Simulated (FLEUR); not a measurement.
# Energy of FeO along an even scaling of the cell

System: FeO (I4/mmm, 2 atoms in the cell).
Method: Kohn-Sham DFT of a periodic cell, PBE, all-electron, spin-polarised (FLEUR MaX-R8.1 (patched build s14)).

The 7 runs differ only in the geometry, by an even scaling of the cell at fixed fractional positions. The structure derives from a Materials Project entry.

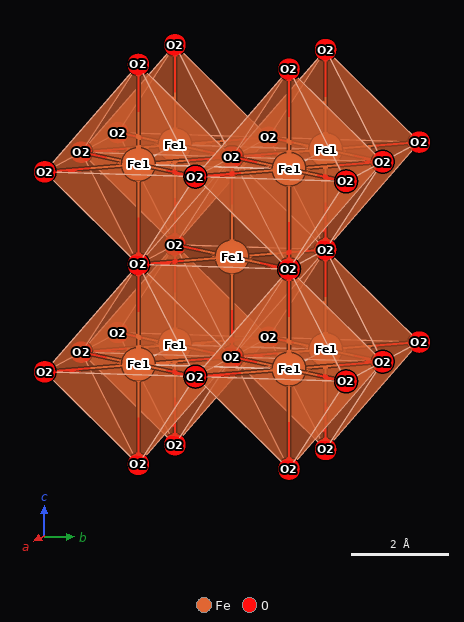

Figure 1. The structure of run 4 (polyhedral view of the cell 2 times as large as that of the calculation, set on its symmetry axes, seen slightly off an axis; polyhedra are completed across the faces of the cell; atoms are numbered from 1 in the order of the input).

**Input of run 4**
```
<?xml version="1.0" encoding="UTF-8" standalone="no"?>
<fleurInput fleurInputVersion="0.39">
   <comment>
      FeO                                                                                                 
   </comment>
   <calculationSetup>
      <cutoffs Kmax="4.58" Gmax="14.2" GmaxXC="14.2" numbands="0"/>
      <scfLoop itmax="60" minDistance="0.00001" maxIterBroyd="15" imix="Anderson" alpha="0.05" precondParam="0.0" spinf="2.0"/>
      <coreElectrons ctail="T" frcor="F" kcrel="0" coretail_lmax="0"/>
      <xcFunctional name="pbe" relativisticCorrections="F"/>
      <magnetism jspins="2"/>
      <soc l_soc="F" theta="0.0" phi="0.0" spav="F"/>
      <expertModes spex="0" secvar="F"/>
      <geometryOptimization l_f="T" forcealpha="1.0" forcemix="BFGS" epsdisp="0.0005" epsforce="0.0002"/>
      <ldaU l_linMix="F" mixParam="0.05" spinf="1.0"/>
   </calculationSetup>
   <cell>
      <bzIntegration valenceElectrons="22.0" mode="hist" fermiSmearingEnergy="0.00183747">
         <kPointListSelection listName="default-1"/>
         <!-- k-points included here -->
         <xi:include xmlns:xi="http://www.w3.org/2001/XInclude" href="kpts.xml"> </xi:include>
      </bzIntegration>
      <!-- symmetry operations included here -->
      <xi:include xmlns:xi="http://www.w3.org/2001/XInclude" href="sym.xml"> </xi:include>
      <bulkLattice scale="1.0">
         <bravaisMatrix>
            <row-1>   -3.0275366738569232     3.0275366738569232     3.9370407626141746</row-1>
            <row-2>    3.0275366738569232    -3.0275366738569232     3.9370407626141746</row-2>
            <row-3>    3.0275366738569232     3.0275366738569232    -3.9370407626141746</row-3>
         </bravaisMatrix>
      </bulkLattice>
   </cell>
   <atomSpecies>
      <species name="Iron (Fe) 3.000" element="Fe" atomicNumber="26">
         <mtSphere radius="2.0" gridPoints="685" logIncrement="0.018"/>
         <atomicCutoffs lmax="8" lnonsphr="6"/>
         <electronConfig flipSpins="F">
            <coreConfig>(1s1/2) (2s1/2) (2p1/2) (2p3/2)</coreConfig>
            <valenceConfig>(3s1/2) (3p1/2) (3p3/2) (4s1/2) (3d3/2) (3d5/2)</valenceConfig>
            <stateOccupation state="(3d3/2)" spinUp="1.5" spinDown="0.9"/>
            <stateOccupation state="(3d5/2)" spinUp="3.0" spinDown="0.6"/>
         </electronConfig>
         <energyParameters s="4" p="4" d="3" f="4"/>
         <lo type="SCLO" l="0" n="3" eDeriv="0"/>
         <lo type="SCLO" l="1" n="3" eDeriv="0"/>
         <lo type="SCLO" l="1" n="3" eDeriv="1"/>
         <lo type="SCLO" l="2" n="3" eDeriv="2"/>
         <lo type="SCLO" l="3" n="4" eDeriv="2"/>
      </species>
      <species name="Oxygen (O)" element="O" atomicNumber="8">
         <mtSphere radius="1.53" gridPoints="523" logIncrement="0.02"/>
         <atomicCutoffs lmax="8" lnonsphr="6"/>
         <electronConfig flipSpins="F">
            <coreConfig>(1s1/2)</coreConfig>
            <valenceConfig>(2s1/2) (2p1/2) (2p3/2)</valenceConfig>
            <stateOccupation state="(2p1/2)" spinUp="0.666667" spinDown="0.666667"/>
            <stateOccupation state="(2p3/2)" spinUp="1.333333" spinDown="1.333333"/>
         </electronConfig>
         <energyParameters s="2" p="2" d="3" f="4"/>
         <lo type="SCLO" l="0" n="2" eDeriv="2"/>
         <lo type="SCLO" l="1" n="2" eDeriv="2"/>
         <lo type="SCLO" l="2" n="3" eDeriv="2"/>
      </species>
   </atomSpecies>
   <atomGroups>
      <atomGroup species="Iron (Fe) 3.000">
         <relPos label="                   1">.0000000000 .0000000000 .0000000000</relPos>
         <force calculate="T" relaxXYZ="TTT"/>
      </atomGroup>
      <atomGroup species="Oxygen (O)">
         <relPos label="                   2">1.000/2.000 1.000/2.000 .0000000000</relPos>
         <force calculate="T" relaxXYZ="TTT"/>
      </atomGroup>
   </atomGroups>
   <output dos="F" band="F" slice="F">
      <checks vchk="F" cdinf="F"/>
      <bandDOS minEnergy="-.5*Htr" maxEnergy="0.5*Htr" sigma="0.015" storeEVData="T"/>
      <vacuumDOS vacdos="F" integ="F" star="F" nstars="0" locx1="0.0" locy1="0.0" locx2="0.0" locy2="0.0" nstm="0" tworkf="0.0"/>
      <unfoldingBand unfoldBand="F" supercellX="1" supercellY="1" supercellZ="1"/>
      <plotting iplot="0" polar="F">
         <plot TwoD="T" vec1="  1.0  0.0  0.0" vec2="  0.0  1.0  0.0" vec3="  0.0  0.0  1.0" zero="  0.0  0.0  0.0" file="plot"/>
      </plotting>
      <chargeDensitySlicing numkpt="0" minEigenval="0.0" maxEigenval="0.0" nnne="0" pallst="F"/>
      <specialOutput eonly="F"/>
      <magneticCircularDichroism mcd="F" energyLo="-10.0" energyUp="0.0"/>
   </output>
  <!-- We include the file relax.xml here to enable relaxations (see documentation) -->
  <xi:include xmlns:xi="http://www.w3.org/2001/XInclude" href="relax.xml"> <xi:fallback/> </xi:include>
</fleurInput>
```

Command:
```bash
inpgen -f crystal.txt -profile fastHighL; fleur
```

Run 2 has the same physical settings and fractional positions; its lattice vectors (Å) are:
```
  -1.580451    1.580451    2.055235
   1.580451   -1.580451    2.055235
   1.580451    1.580451   -2.055235
```

**Results, with one run withheld**

```tsv
run	volume per atom (Å³)	free energy per atom, from the lowest run given (meV)
1	10.053	0.00
2	10.267	?
3	10.481	6.42
4	10.695	16.33
5	10.909	29.81
6	11.123	46.76
7	11.337	66.62
```

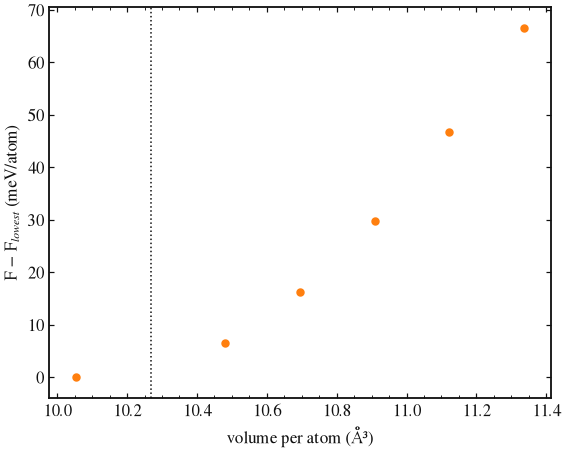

Figure 2. Free energy per atom of the runs given; the dotted line marks run 2.

What should run 2 give?

A cubic polynomial in V^(−2/3) (the Birch–Murnaghan form), fitted to the 6 runs given, misses them by at most 0.06 meV per atom. With x = V^(−2/3) − 0.20527 Å⁻², it reads F = 19.574 − 4687.1 x + 2.7314e+05 x² + 4.0769e+05 x³ (meV per atom). At run 2 it gives 0.85 meV per atom, and the run itself gives 0.86. The fit has its minimum at 10.123 Å³ per atom, where V d²F/dV² gives 182 GPa. Cell shape and fractional positions are held, so this is the stiffness under even scaling; the relaxed bulk modulus wasn't computed.

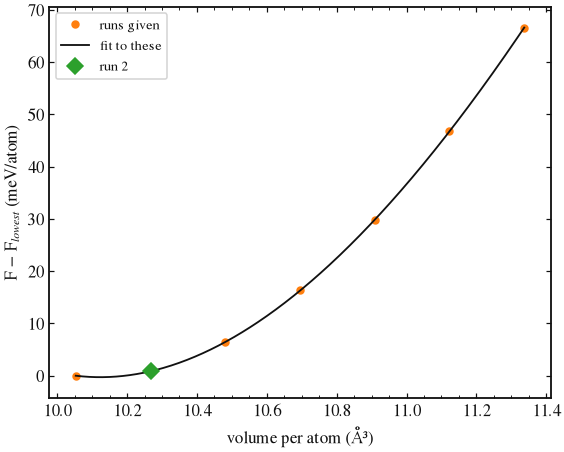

Figure 3. The fit and the withheld run.

**Output (run 2)**
```
Welcome to FLEUR        (www.flapw.de)
      MaX-Release 8.1          (www.max-centre.eu)

 ========== k-point set info ==========
 Selected k-point list: default-1
 k-point list type: mesh
 12 x 12 x 12
 Number of k points: 163

 ------------Calculation Setup---------------------------
 Number of OMP-threads    :            1
 Number of basis functions:          311
 Approximate size of matrices (H+S) per k-point:         0.001 GB
 --------------------------------------------------------

 Iteration:     1   Distance:      27.40963272 me/bohr^3

 Iteration:     2   Distance:      25.96087904 me/bohr^3

 Iteration:     3   Distance:      11.80879200 me/bohr^3

 Iteration:     4   Distance:      18.22358982 me/bohr^3

 Iteration:     5   Distance:       9.52952295 me/bohr^3

 Iteration:     6   Distance:       4.29050891 me/bohr^3

 Iteration:     7   Distance:       3.11881149 me/bohr^3

 Iteration:     8   Distance:       1.66939107 me/bohr^3

 Iteration:     9   Distance:       0.40965037 me/bohr^3

 Iteration:    10   Distance:       0.36969794 me/bohr^3

 Iteration:    11   Distance:       0.14705590 me/bohr^3

 Iteration:    12   Distance:       0.13923793 me/bohr^3

 Iteration:    13   Distance:       0.05044700 me/bohr^3

 Iteration:    14   Distance:       0.01686799 me/bohr^3

 Iteration:    15   Distance:       0.00430111 me/bohr^3

 Iteration:    16   Distance:       0.00413566 me/bohr^3

 Iteration:    17   Distance:       0.00218389 me/bohr^3

 Iteration:    18   Distance:       0.00081959 me/bohr^3

 Iteration:    19   Distance:       0.00034731 me/bohr^3

 Iteration:    20   Distance:       0.00006038 me/bohr^3

 Iteration:    21   Distance:       0.00005581 me/bohr^3

 Iteration:    22   Distance:       0.00000677 me/bohr^3

 ********************************************************************
 Run finished successfully
 Stop message:
   all done
 ********************************************************************
```

Wall times with 2 atoms in the input: PBE equation of state (6 runs), 91 s to 3 min each; PBE single point, 5.3 min. They ran on one thread of Intel Xeon 6975P-C (Granite Rapids). This isn't a like-for-like benchmark. The hosts were shared, so the times are rough.
